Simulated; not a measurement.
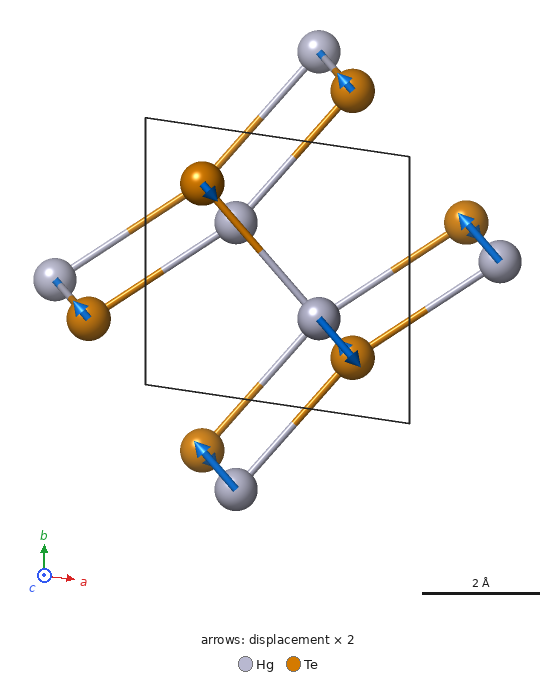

A relaxation of solid HgTe (set up in Cmcm). The starting structure is drawn; blue arrows show the displacements (the part carried along by the change of the cell is left out), 2 times their true length.

The picture is a ball-and-stick view of the cell of the calculation, seen along the c axis.

The run lets cell and atoms move.

The calculation used Kohn-Sham DFT of a periodic cell, PBEsol, built-in PAW.

Input file:
```yaml
crystal:
  lattice:
    - [2.992518, -3.466929, 0.0]
    - [2.992518, 3.466929, 0.0]
    - [0.0, 0.0, 5.798157]
  atoms:
    - { symbol: Hg, position: [0.65695, 0.34305, 0.25] }
    - { symbol: Hg, position: [0.34305, 0.65695, 0.75] }
    - { symbol: Te, position: [0.215191, 0.784809, 0.25] }
    - { symbol: Te, position: [0.784809, 0.215191, 0.75] }
hamiltonian:
  xc: pbesol
  pseudopotentials: { kind: paw }
kpoints:
  mp_grid: { grid: [6, 6, 5] }
scf:
  occupations: { method: fermi_dirac, width: 0.05 }
output:
  forces: true
  stress: true
  eigenvalues: true
relax:
  f_tol: 0.01
  max_steps: 40
  cell: { stress_tol: 0.05 }
```

Launched with:
```bash
dft run input.yaml --threads 2 --pin off --max-ram 5632MiB --backend cpu --events-out ev --progress --plain --runs-dir out
```

Q: Which element moves most?

A: Mercury: up to 0.55 Å, against 0.21 Å for tellurium.

Q: What happened in the run?

A: The largest moves relative to the cell, 0.55 Å, are those of Hg atoms. By element the largest moves are Hg 0.55 Å, Te 0.21 Å. The volume changes by −10.2 %, with a = b 4.580 → 4.211 Å (−8.0 %), c 5.798 → 6.090 Å (+5.0 %), γ 98.4° → 90.0°. Some distances before and after: Hg–Te 3.871 → 2.978 Å, Hg–Te 3.063 → 2.977 Å, Hg–Te 3.020 → 2.978 Å, Hg–Te 3.032 → 3.045 Å. New near contacts form, among them: Hg–Te (3.87 → 2.98 Å). Among the angles between lasting bonds that change: Te–Hg–Te 146.0° → 179.8°, Hg–Te–Hg 146.0° → 179.8°, Te–Hg–Te 107.0° → 90.1°. The space group (tolerance 0.01 Å) goes from Cmcm (No. 63) to I4/mmm (No. 139). After 8 accepted moves (10 points after the start) the energy has fallen by 0.279 eV per cell of the calculation. The largest force component goes from 0.2 to 0.0014 eV/Å. Pressure: −3.41 GPa at the start and −0.01 GPa at the end. The line search rejected the trial step at point 6 of the run, counted from 0. At 1 point the geometry stayed and the basis and grid were re-selected for the new cell (energy shift of 1.6 meV per cell of the calculation at most each time). Cost: 59 s on 2 threads of Arm Neoverse V2, on a shared host, peak memory 0.49 GiB.
